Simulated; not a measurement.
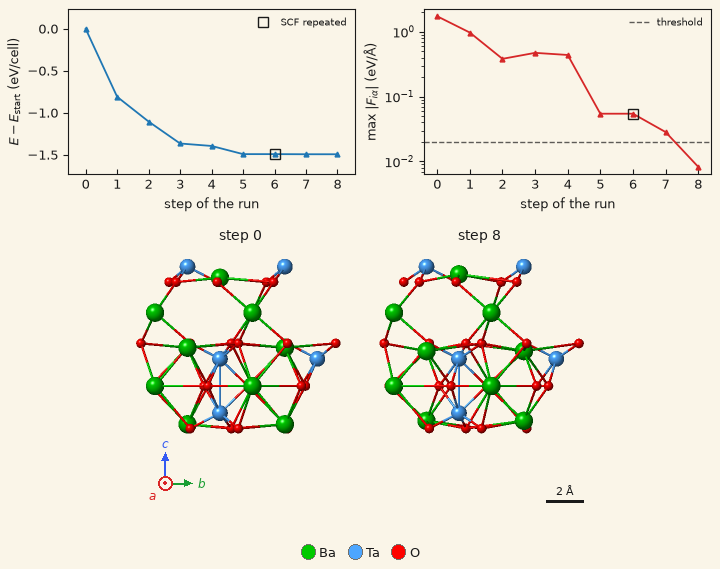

First and last geometry of a relaxation of solid Ba4Ta2O9 (set up in P6_3/m), with the history of the run. Style: ball-and-stick. Shown: the atoms within 5.8 Å of the atom that moves most (axes of the cell of the calculation), along the a axis.

Computed with DFT, PBE, plane-wave PAW, default files, scalar-relativistic. (plane-wave cutoff 420 eV; k-point mesh 4 × 4 × 2; occupations fermi dirac; smearing width 0.02 eV; no spin polarisation; atoms relaxed in a fixed cell; force threshold 0.02 eV/Å; at most 60 steps)

Question: Read the history and describe the run.

Answer: It converged. The largest moves, 0.27 Å, are those of O atoms. Largest moves by element: O 0.27 Å, Ba 0.19 Å. Ta stays in place. The cell doesn't change. Some distances before and after: Ba–O 3.331 → 3.619 Å, Ba–O 3.230 → 3.481 Å, Ba–O 2.978 → 2.731 Å, Ba–O 2.883 → 2.637 Å. Among the angles between lasting bonds that change: Ba–O–Ta 173.9° → 162.3°, Ba–O–Ta 162.0° → 150.7°, O–Ba–O 131.5° → 141.1°. The space group stays P6_3/m (No. 176). Over 7 accepted moves (8 points after the start) the energy falls by 1.493 eV per cell of the calculation. Largest force component: 1.7 eV/Å at the start, 0.0083 eV/Å at the end. 1 step only repeated the SCF at the same geometry. Cost: 4.7 min on 1 thread of Intel(R) Xeon(R) Platinum 8259CL CPU @ 2.50GHz (Skylake/Cascade Lake), on a shared host, peak memory 1.4 GiB.

```
step  E − E(0), meV/atom  largest force component, eV/Å                         note
   0                0.00                         1.7305                             
   1              -26.96                         0.9710                             
   2              -36.79                         0.3822                             
   3              -45.49                         0.4726                             
   4              -46.47                         0.4383                             
   5              -49.70                         0.0545                             
   6              -49.70                         0.0545  same geometry, SCF repeated
   7              -49.75                         0.0284                             
   8              -49.76                         0.0083
```
